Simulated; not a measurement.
# Calculations on Li2Ga

### Relaxation

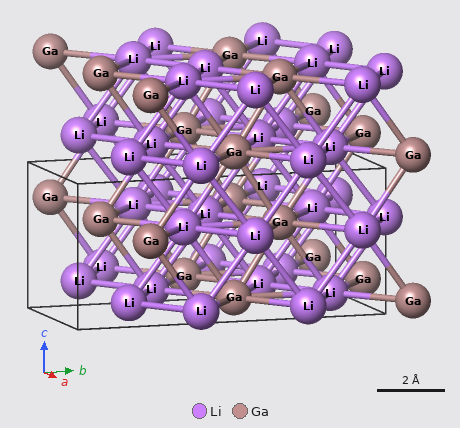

Starting structure of solid Li2Ga (set up in Cmcm). A ball-and-stick model of the conventional cell (2 times the calculation's cell), repeated 2 × 1 × 2 with one cell outlined, seen slightly off an axis. Lengths and directions refer to the drawn axes.

Case: volume × 1.10, shape and atoms relaxed.

Level of theory: DFT r2SCAN, scalar-relativistic, plane waves, PAW.

The input:
```yaml
crystal:
  lattice:
    - [2.327777375, -4.8877061562, 0.0]
    - [2.327777375, 4.8877061562, 0.0]
    - [0.0, 0.0, 4.4259655494]
  atoms:
    - { symbol: Li, position: [0.5856946509, 0.4143053491, 0.75] }
    - { symbol: Li, position: [0.4143053491, 0.5856946509, 0.25] }
    - { symbol: Li, position: [0.2380116383, 0.7619883617, 0.75] }
    - { symbol: Li, position: [0.7619883617, 0.2380116383, 0.25] }
    - { symbol: Ga, position: [0.9258358695, 0.0741641305, 0.75] }
    - { symbol: Ga, position: [0.0741641305, 0.9258358695, 0.25] }
basis:
  ecutwfc: 500
kpoints:
  mp_grid: { grid: [10, 10, 8] }
hamiltonian:
  xc: r2scan
scf:
  occupations: { method: gaussian, width: 0.1 }
output:
  forces: true
  stress: true
  eigenvalues: true
relax:
  adjacent_minimum: "off"
  f_tol: 0.01
  max_steps: 30
  cell: { stress_tol: 0.1, fix: [volume] }
```

Run as
```bash
dft run input.yaml --threads 1 --pin off --max-ram 2560MiB --backend cpu --events-out ev --progress --plain --runs-dir out
```

What does the optimiser find from here?

Answer. The largest moves relative to the cell, 0.011 Å, are those of Ga5 and Ga6. Ga6 goes along +b. Largest moves by element: Ga 0.011 Å, Li 0.011 Å. The drawn cell changes at constant volume: a 4.656 → 4.660 Å (+0.1 %), b 9.775 → 9.811 Å (+0.4 %), c 4.426 → 4.405 Å (−0.5 %). Near-neighbour distances that change, for instance: Li3–Ga5 2.965 → 2.984 Å, Ga5–Ga6 2.646 → 2.627 Å, Li1–Li2 2.776 → 2.758 Å, Li3–Ga5 (another image) 3.052 → 3.041 Å. The space group stays Cmcm (No. 63). After 2 accepted moves (3 points after the start) the energy has fallen by 1.5 meV per cell of the calculation. The largest force component goes from 0.048 to 0.0051 eV/Å. Pressure: −2.83 GPa at the start and −2.70 GPa at the end. The SCF was repeated once at an unchanged geometry on a basis and grid sized afresh for the cell, which shifted the energy by less than 0.05 meV per cell of the calculation at most. The run took 3.6 min on 1 thread of Arm Neoverse V1, on a shared host, peak memory 0.87 GiB.

Step by step:

| step | E − E(0), meV/atom | largest force component, eV/Å | pressure, GPa | note |
| --- | --- | --- | --- | --- |
| 0 | 0.00 | 0.0478 | -2.83 |  |
| 1 | -0.18 | 0.0198 | -2.71 |  |
| 2 | -0.24 | 0.0051 | -2.70 |  |
| 3 | -0.24 | 0.0051 | -2.70 | same geometry, new basis |

### Relaxation

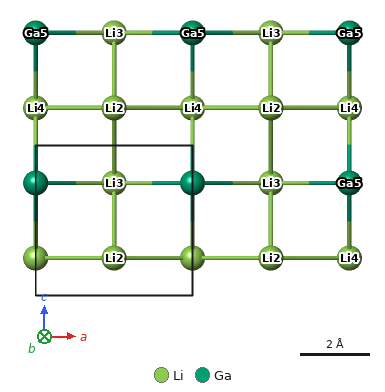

This is the input geometry for a relaxation of a crystal of Li2Ga (set up in Cmcm). Style: ball-and-stick. Shown: the conventional cell (2 times the calculation's cell), repeated 2 × 1 × 2 with one cell outlined, along the b axis. Lengths and directions refer to the drawn axes.

Level of theory: DFT r2SCAN, scalar-relativistic, plane waves, PAW.

Input
```yaml
crystal:
  lattice:
    - [2.281, -4.771, 0.0]
    - [2.281, 4.771, 0.0]
    - [0.0, 0.0, 4.364]
  atoms:
    - { symbol: Li, position: [0.588, 0.412, 0.75] }
    - { symbol: Li, position: [0.412, 0.588, 0.25] }
    - { symbol: Li, position: [0.243, 0.757, 0.75] }
    - { symbol: Li, position: [0.757, 0.243, 0.25] }
    - { symbol: Ga, position: [0.9237, 0.0763, 0.75] }
    - { symbol: Ga, position: [0.0763, 0.9237, 0.25] }
basis:
  ecutwfc: 500
kpoints:
  mp_grid: { grid: [10, 10, 8] }
hamiltonian:
  xc: r2scan
scf:
  occupations: { method: gaussian, width: 0.1 }
output:
  forces: true
  stress: true
  eigenvalues: true
relax:
  adjacent_minimum: "off"
  f_tol: 0.005
  max_steps: 80
  cell: { stress_tol: 0.05 }
```

Command:
```bash
dft run input.yaml --threads 1 --pin off --max-ram 2560MiB --backend cpu --events-out ev --progress --plain --runs-dir out
```

### What does the optimiser find from here?

The largest moves relative to the cell, 0.034 Å, are those of Li3 and Li4. Li3 goes along +b. By element the largest moves are Li 0.034 Å, Ga 0.005 Å. The volume changes by −3.6 %, with a 4.562 → 4.501 Å (−1.3 %), b 9.542 → 9.432 Å (−1.2 %), c 4.364 → 4.314 Å (−1.2 %). Near-neighbour distances that change, for instance: Li3–Ga5 3.047 → 2.973 Å, Li1–Li3 2.719 → 2.669 Å, Li3–Ga6 2.700 → 2.652 Å, Li1–Ga5 2.768 → 2.726 Å. The space group stays Cmcm (No. 63). Over 3 accepted moves (4 points after the start) the energy falls by 19.7 meV per cell of the calculation. Largest force component: 0.1 eV/Å at the start, 0.0034 eV/Å at the end. Pressure: −1.37 GPa at the start and −0.02 GPa at the end. The SCF was repeated once at an unchanged geometry on a basis and grid sized afresh for the cell, which shifted the energy by 0.6 meV per cell of the calculation at most.

The end point in the same view:

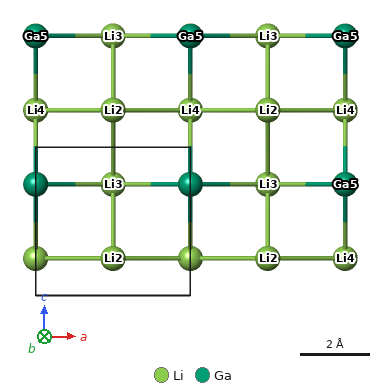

### A change

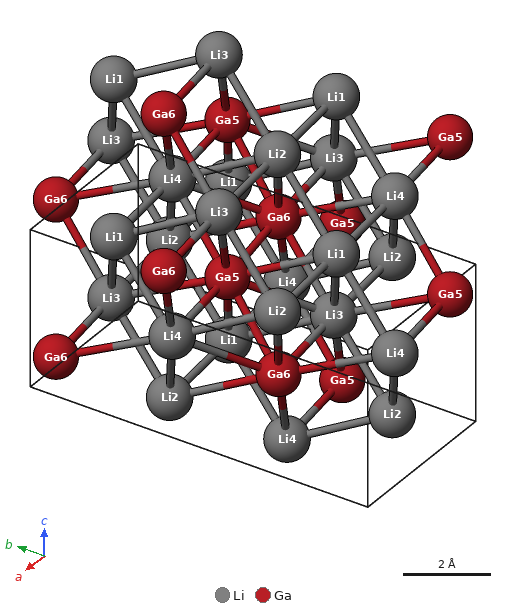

This is crystalline Li2Ga (set up in Cmcm). Style: ball-and-stick. Shown: the conventional cell (2 times the calculation's cell), repeated 1 × 1 × 2 with one cell outlined, from a free direction. Lengths and directions refer to the drawn axes.

Theory: DFT r2SCAN, scalar-relativistic, plane waves, PAW. Set-up: plane-wave cutoff 500 eV; k-point mesh 10 × 10 × 8; occupations gaussian; smearing width 0.1 eV; no spin polarisation.

Now this is done to it. The volume is changed by −6.0 %. The cell's shape and the atoms are relaxed at that volume.

Input file:
```yaml
crystal:
  lattice:
    - [2.2027777455, -4.6101831543, 0.0]
    - [2.2027777455, 4.6101831543, 0.0]
    - [0.0, 0.0, 4.2374137289]
  atoms:
    - { symbol: Li, position: [0.5879335401, 0.4120664599, 0.75] }
    - { symbol: Li, position: [0.4120664599, 0.5879335401, 0.25] }
    - { symbol: Li, position: [0.2400005087, 0.7599994913, 0.75] }
    - { symbol: Li, position: [0.7599994913, 0.2400005087, 0.25] }
    - { symbol: Ga, position: [0.9233450129, 0.0766549871, 0.75] }
    - { symbol: Ga, position: [0.0766549871, 0.9233450129, 0.25] }
basis:
  ecutwfc: 500
kpoints:
  mp_grid: { grid: [10, 10, 8] }
hamiltonian:
  xc: r2scan
scf:
  occupations: { method: gaussian, width: 0.1 }
output:
  forces: true
  stress: true
  eigenvalues: true
relax:
  adjacent_minimum: "off"
  f_tol: 0.01
  max_steps: 30
  cell: { stress_tol: 0.1, fix: [volume] }
```

Command:
```bash
dft run input.yaml --threads 1 --pin off --max-ram 2560MiB --backend cpu --events-out ev --progress --plain --runs-dir out
```

Predict the response.

The energy rises by 6.5 meV per atom. Pressure: 0.0 GPa before, 2.4 GPa after. Cell: a 4.501 → 4.401 Å (−2.2 %), b 9.432 → 9.206 Å (−2.4 %), c 4.314 → 4.248 Å (−1.5 %). Volume −6.0 %. The largest moves relative to the cell, 0.015 Å, are those of Ga5 and Ga6. Ga6 goes along −b. Largest moves by element: Ga 0.015 Å, Li 0.013 Å. Among the bonded contacts that change: Ga–Li 2.846 → 2.766 Å, Li–Li 2.709 → 2.643 to 2.679 Å, Li–Li 2.669 → 2.607 Å, Ga–Li 2.652 → 2.601 Å. The space group stays Cmcm (No. 63).

The changed structure in the same view:

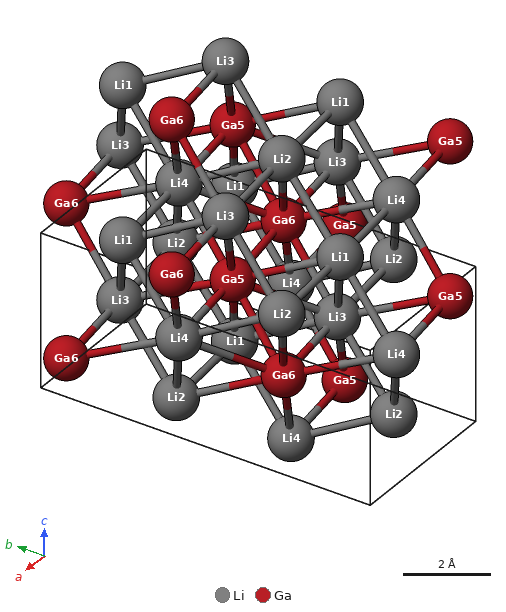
